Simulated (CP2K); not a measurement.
```
CELL_PARAMETERS angstrom
6.29016 0.00000 0.00000
1.57254 2.72372 0.00000
1.57254 0.90791 2.56795
ATOMIC_POSITIONS crystal
Mn 0.00000 0.00000 0.00000
Mn 0.50000 0.00000 0.00000
O 0.25000 0.50000 0.50000
O 0.75000 0.50000 0.50000
```

Space group Fm-3m; a cell that goes back to a database of computed crystals (as listed there, or changed since), not necessarily the ambient phase; computed pressure about 2 GPa in this cell; spin-polarised.

The calculation used CP2K 2026.2, Kohn-Sham DFT of a periodic cell, PBE, GTH-PBE with UZH-DZVP basis (short-range sets on d metals).

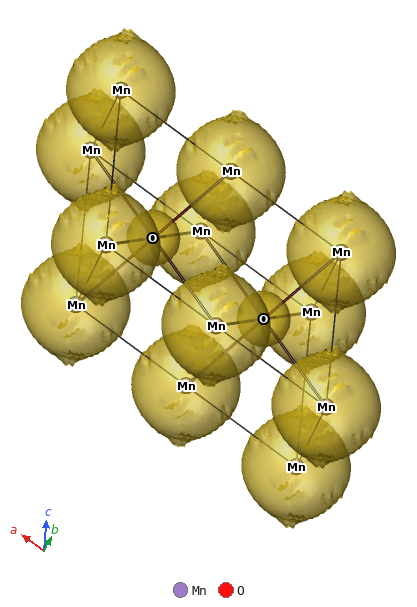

MnO. Isosurfaces of the spin density at +0.1 (yellow) and −0.1 e/Å³ (cyan), seen at an oblique angle. Sticks mark near contacts.

In a pseudopotential calculation such maps are meaningful between the atoms, not at the nuclei.

Q: Which atoms carry the moments, and with what signs?

A: The largest spin moments sit on Mn: +4.8 μB (×2) in one cell of 4 atoms, with smaller moments on other sites: O (up to +0.08 μB): parallel moments (a ferromagnetic arrangement) in this solution. The cell of the calculation (4 atoms) carries 9.8 μB of net spin moment. Only one sign reaches the isovalue.

Run time: the PBE single point behind this (4 atoms in its input) took 2.8 min (wall time) on one thread of Arm Neoverse V1. Launch command: `OMP_NUM_THREADS=1 cp2k.psmp -i mno_scf.inp -o mno_scf.out`. The host was shared, so the time is rough.
